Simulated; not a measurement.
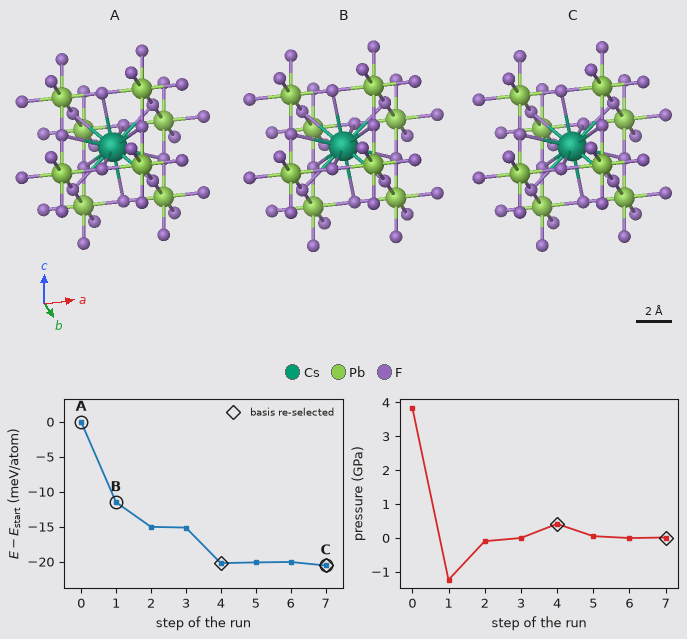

Frames of a relaxation of a crystal of CsPbF$_{3}$ (built on the measured structure type), marked on the history of the run. A ball-and-stick model of the cell of the calculation, seen from a free direction.

Computed with an electronic-structure code, DFT, PBE, plane waves, PAW. Settings: plane-wave cutoff 420 eV; k-point mesh 6 × 6 × 6; occupations fermi dirac; smearing width 0.02 eV; no spin polarisation; cell and atoms relaxed; force threshold 0.005 eV/Å.

### Describe the path.

After 5 accepted moves (7 points after the start) the energy has fallen by 20.5 meV per atom. All forces vanish by symmetry, so only the cell relaxes. Pressure: 3.85 GPa at the start and 0.02 GPa at the end. The SCF was repeated twice at an unchanged geometry on a basis and grid sized afresh for the cell, which shifted the energy by 5.1 meV per atom at most. No atom moves by more than 0.005 Å relative to the cell. Cell: a = b = c 4.775 → 4.905 Å (+2.7 %). Volume +8.4 %. Some distances before and after: Cs–F 3.376 → 3.469 Å, F–Pb 2.387 → 2.453 Å. The space group stays Pm-3m (No. 221). The run took 12 s on 2 threads of AMD EPYC 7R13 Processor (Zen 3), on a shared host, peak memory 0.57 GiB. Energy changes below include the shifts from bases selected anew. From step 0 to 1: volume +10.2 %, energy −11.5 meV per atom. From step 1 to 7: volume −1.6 %, energy −9.0 meV per atom.
